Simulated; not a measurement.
**LiCl: 7 runs along one coordinate**

System: LiCl (2 atoms in the cell).
Method: DFT, PBEsol, PAW with the program's default frozen-core files, scalar-relativistic; elastic constants from stresses of strained cells, no spin polarisation.

The 7 runs differ only in the geometry, by an even scaling of the cell at fixed fractional positions. The structure derives from an entry of the Crystallography Open Database.

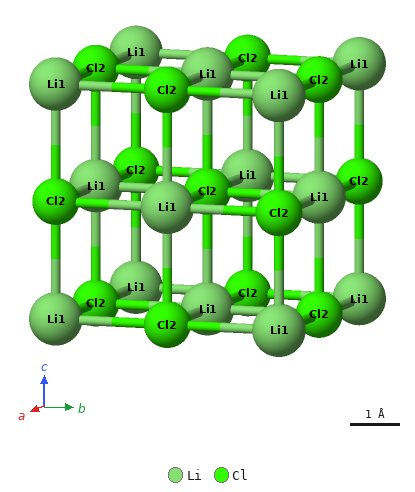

Figure 1. The structure of run 4 (ball-and-stick view of the cell 4 times as large as that of the calculation, set on its symmetry axes, seen slightly off an axis; atoms are numbered from 1 in the order of the input).

### Input of run 4
```yaml
crystal:
  lattice:
    - [0.0, 2.45478675826, 2.45478675826]
    - [2.45478675826, 0.0, 2.45478675826]
    - [2.45478675826, 2.45478675826, 0.0]
  atoms:
    - { symbol: Li, position: [0.0, 0.0, 0.0] }
    - { symbol: Cl, position: [0.5, 0.5, 0.5] }
kpoints:
  mp_grid: { grid: [8, 8, 8] }
scf:
  occupations: { method: fixed }
hamiltonian:
  xc: pbesol
  pseudopotentials: { kind: paw }
elastic:
  mode: relaxed_ion
  stencil: two_point
  amplitude: 0.005
```

Command:
```bash
dft run input.yaml --threads 1 --pin off --max-ram 3072MiB --backend cpu --events-out ev --progress --plain --runs-dir out
```

Lattice vectors (Å) and fractional positions of run 4:
```
   0.000000    2.454787    2.454787
   2.454787    0.000000    2.454787
   2.454787    2.454787    0.000000
Li  0.000000  0.000000  0.000000
Cl  0.500000  0.500000  0.500000
```

Run 6 differs from it as follows:
```diff
-    - [0.0, 2.45478675826, 2.45478675826]
-    - [2.45478675826, 0.0, 2.45478675826]
-    - [2.45478675826, 2.45478675826, 0.0]
+    - [0.0, 2.50924952392, 2.50924952392]
+    - [2.50924952392, 0.0, 2.50924952392]
+    - [2.50924952392, 2.50924952392, 0.0]
```

### Results, with one run withheld

```tsv
run	volume per atom (Å³)	free energy per atom, from the lowest run given (meV)	pressure (GPa)	gap on the mesh (eV)
1	12.654	134.39	15.00	6.75
2	13.445	73.38	9.96	6.72
3	14.036	42.27	7.01	6.69
4	14.792	16.57	4.00	6.65
5	15.427	4.83	2.00	6.62
6	15.799	?	?	?
7	16.221	0.00	0.03	6.35
```

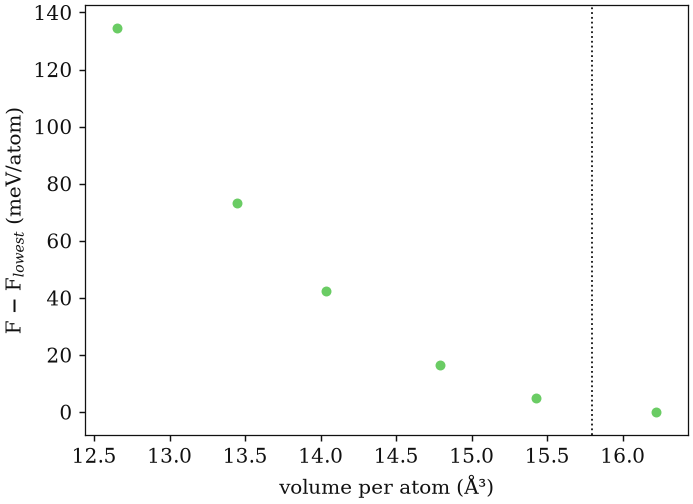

Figure 2. Free energy per atom of the runs given; the dotted line marks run 6.

What should run 6 give?

A cubic polynomial in V^(−2/3) (the Birch–Murnaghan form), fitted to the 6 runs given, misses them by at most 0.01 meV per atom. With x = V^(−2/3) − 0.16937 Å⁻², it reads F = 29.994 + 4505.8 x + 1.7096e+05 x² + 1.2904e+05 x³ (meV per atom). At run 6 it gives 1.34 meV per atom, and the run itself gives 1.35. The slope of the fit gives a pressure −dF/dV of 1.01 GPa there, and the run prints 1.01 GPa. The fit has no minimum inside this range. The gap on the mesh goes, without turning, from 6.75 eV in run 1 to 6.35 eV in run 7; run 6 has 6.52 eV. These are gaps of this functional on this mesh, which can miss the band edges; they aren't the measured gap.

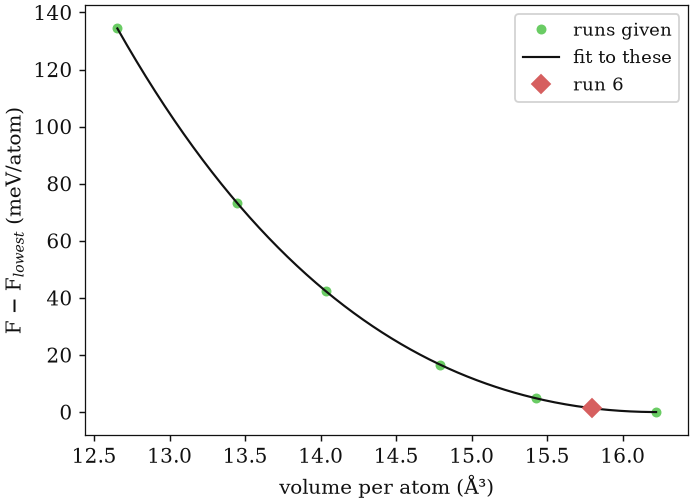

Figure 3. The fit and the withheld run.

### Output, shortened to warnings, some set-up lines, iterations and results (run 6)
```
Basis set: ecut = 420 eV, 609 PW (Γ), exchange–correlation on 48×48×48 points (8 copies of the dense FFT grid, shifted against one another)
Symmetry: 48 space group operations
k-points: 29 of 512
Initial density: superposition of atomic densities (neutral atoms: chi_scale 0, normalization atom), corrected by the library's trained network
[...]
SCF iter   1: F=—  HF=-1267.481215 eV  |F-HF|=—  |Δ(HF+E_count)|=         —  Δρ=4.06e-3  dr2=6.73e-3  ethr=1.77e-3  ⟨swp⟩=5.1  Hψ=1635  notcnv=0  defer=48
SCF iter   2: F=—  HF=-1267.478744 eV  |F-HF|=—  |Δ(HF+E_count)|=   2.47e-3  Δρ=1.22e-3  dr2=2.31e-4  ethr=6.73e-5  ⟨swp⟩=2.8  Hψ=665  notcnv=0  defer=52
SCF iter   3: F=—  HF=-1267.478676 eV  |F-HF|=—  |Δ(HF+E_count)|=   6.83e-5  Δρ=4.41e-4  dr2=3.63e-5  ethr=2.31e-6  ⟨swp⟩=2.0  Hψ=433  notcnv=0  defer=50
SCF iter   4: F=—  HF=-1267.478692 eV  |F-HF|=—  |Δ(HF+E_count)|=   1.57e-5  Δρ=4.66e-5  dr2=3.63e-7  ethr=3.63e-7  ⟨swp⟩=2.0  Hψ=290  notcnv=0  defer=4
SCF iter   5: F=—  HF=-1267.478689 eV  |F-HF|=—  |Δ(HF+E_count)|=   3.24e-6  Δρ=3.61e-6  dr2=5.09e-9  ethr=3.63e-9  ⟨swp⟩=2.8  Hψ=442  notcnv=0
[... 28 lines ...]
SCF iter   3: F=—  HF=-1267.478621 eV  |F-HF|=—  |Δ(HF+E_count)|=  9.25e-11  Δρ=4.72e-7  dr2=1.49e-11  ethr=7.09e-13 (applied; sched 1.00e-12)  ⟨swp⟩=2.9  Hψ=1280  notcnv=0  …
SCF iter   4: F=—  HF=-1267.478621 eV  |F-HF|=—  |Δ(HF+E_count)|=  6.14e-11  Δρ=7.60e-8  dr2=7.91e-13  ethr=1.49e-13 (applied; sched 1.00e-12)  ⟨swp⟩=2.0  Hψ=1308  notcnv=0  …
SCF iter   5: F=—  HF=-1267.478621 eV  |F-HF|=—  |Δ(HF+E_count)|=  2.27e-13  Δρ=3.20e-8  dr2=1.04e-13  ethr=1.00e-12  ⟨swp⟩=4.0  Hψ=2551  notcnv=0
SCF iter   6: F=-1267.478621 eV  HF=-1267.478621 eV  |F-HF|=0.00e0  |Δ(HF+E_count)|=  2.27e-13  Δρ=9.42e-9  dr2=6.84e-15  ethr=1.00e-12  ⟨swp⟩=3.5  Hψ=2236  notcnv=0
SCF 5 converged in 6 iterations: F = -1267.478621 eV  dr2 = 6.84e-15
SCF converged after 8 iterations
Free energy (F): -1267.478689 eV
Harris-Foulkes:  -1267.478689 eV  (|F-HF|=4.55e-13)
Internal energy: -1267.478689 eV  (E = F + TS)
E sigma→0 (E₀):  -1267.478689 eV
Fermi energy:    2.243715 eV
--- Per-component energies (eV) ---
  E_band       = -97.594322
  E_kinetic    = 183.908736
  E_local      = -310.473005  (includes V_loc(G=0)·N_el)
  E_nonlocal   = -4.138086
  E_hartree    = 89.280557
  E_xc         = -117.427751
  E_vxc        = -136.282724  (∫ρ·V_xc dr)
  E_paw        = -661.538453  (= ΣΔE_a)
  E_vpaw       = -9.170474  (= ΣTr[D̂ρ^β])
  E_aug_tail   = 0.000117  (compensation charges beyond the density's cutoff)
  E_ewald      = -447.169234
  E_core_change = 0.078432  (= ΣΔE_core)
  E_smearing   = -0.000000  (= −TS)
  E_closure    = -0.000000  (closes the sum)
  Σ components = -1267.478689   (vs F -1267.478689, Δ=0.00e0)
--- Forces (eV/Å), atoms counted from 1 ---
  atom   1  Li    -0.00000000     0.00000000    -0.00000000
  atom   2  Cl     0.00000000    -0.00000000     0.00000000
  max |Σ_I F_I| component: 6.06e-30 eV/Å
--- Stress (GPa, compression-positive) ---
        1.014769       0.000000      -0.000000
        0.000000       1.014769      -0.000000
        0.000000      -0.000000       1.014769
  P = ⅓ Tr σ = 1.0148 GPa (10.148 kbar)
--- Elastic constants: 2 strain directions × 2 members + reference (group order 48) ---
  dense FFT box of the reference and of every strained cell: 24×24×24
  strains applied: 11, 23; error gains: componentwise 1.00 (the most a stress slope's error grows in a printed constant), spectral 1.73 (1 for all six strains in a standard setting)
  C = ∂σ_k/∂η_j (tension-positive GPa; Voigt order 11 22 33 23 13 12):
        72.590     22.883     22.883     -0.000     -0.000      0.000
        22.883     72.590     22.883      0.000     -0.000     -0.000
        22.883     22.883     72.590     -0.000      0.000      0.000
         0.000     -0.000     -0.000     26.680      0.000     -0.000
        -0.000      0.000     -0.000     -0.000     26.680      0.000
         0.000     -0.000     -0.000     -0.000     -0.000     26.680
  reference stress σ⁰ (GPa):     -1.015     -1.015     -1.015      0.000      0.000     -0.000
  C* (energy form; C + prestress term) asymmetry max|C*_kj − C*_jk| = 7.105e-15 GPa — a small one proves nothing (zero by symmetry where the batch's group is 432, −43m or m−3m); a large one is finite-difference/SCF noise where every solve meets its electron count
  moduli (Voigt/Reuss/Hill, GPa): K = 39.45/39.45/39.45   G = 25.95/25.92/25.93   E = 63.82   ν = 0.230
  mechanically stable: yes (min eigenvalue of sym C = 26.68 GPa)
[...]
```

Time and hardware: 7 timed runs behind this (PBEsol elastic-constant; inputs of 2 atoms) needed 4.7 to 5.8 s of wall time each (median 5 s), on one thread of Arm Neoverse V2. The hosts were shared, and the program was a development build.
